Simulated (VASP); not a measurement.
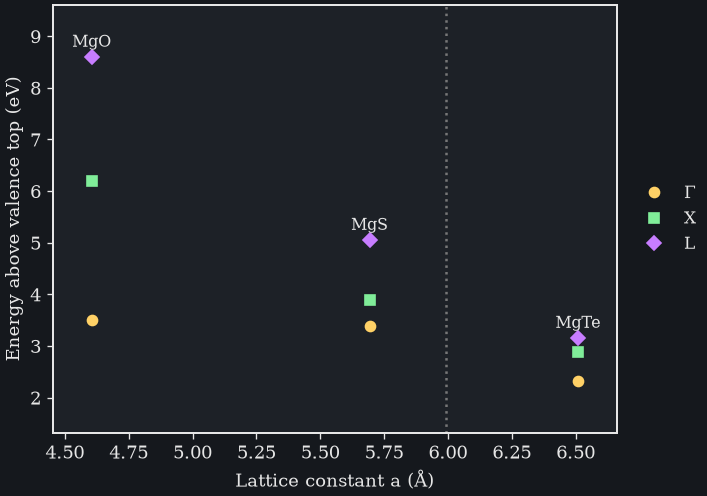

Lowest conduction level at each named k point, counted from the valence-band top at Γ, for four zincblende crystals against the lattice constant, each in the cell that this method relaxed. All by VASP with PBE, without spin-orbit coupling, no moments; potentials: VASP PAW PBE potentials, release 64 (Mg, O) (MgO); VASP PAW PBE potentials, release 64 (Mg, S) (MgS); VASP PAW PBE potentials, release 64 (Mg, Se) (MgSe); VASP PAW PBE potentials, release 64 (Mg, Te) (MgTe).

| compound | a (Å) | k mesh | Γ (eV) | X (eV) | L (eV) |
| --- | --- | --- | --- | --- | --- |
| MgO | 4.605 | 10×10×10 | 3.49 | 6.20 | 8.60 |
| MgS | 5.693 | 8×8×8 | 3.38 | 3.90 | 5.06 |
| MgTe | 6.508 | 8×8×8 | 2.32 | 2.87 | 3.16 |

MgSe (a = 5.992 Å, dotted line) is left out. Estimate its value at Γ.

Answer. A straight line through the other values at Γ gives 2.83 eV. The run gives 2.54 eV at Γ, 3.46 eV at X and 4.15 eV at L, so the line misses by 0.29 eV: a straight line in the lattice constant doesn't capture this level.

With the valence top at Γ, which of these have their lowest conduction level there too?

Answer. MgO, MgS, MgSe and MgTe (direct among these points).

LDA, GGA and most meta-GGA functionals understate gaps. Spin-orbit coupling is left out, which matters for Te and Se. The usual form of MgO is rocksalt. The usual form of MgS is rocksalt. The cell was derived from a database entry in an earlier step, so it needn't be the measured one. The usual form of MgSe is rocksalt. The cell was derived from a database entry in an earlier step, so it needn't be the measured one. The usual form of MgTe is wurtzite or NiAs-type.

Timing: 4 timed runs behind this (PBE cell relaxation; inputs of 2 atoms) took 11 to 37 s of wall time each, on one MPI rank of various AMD EPYC and Intel Xeon processors. Launch command: `mpirun -np 1 vasp_std > vasp.out`. The hosts were shared, so the times are rough.
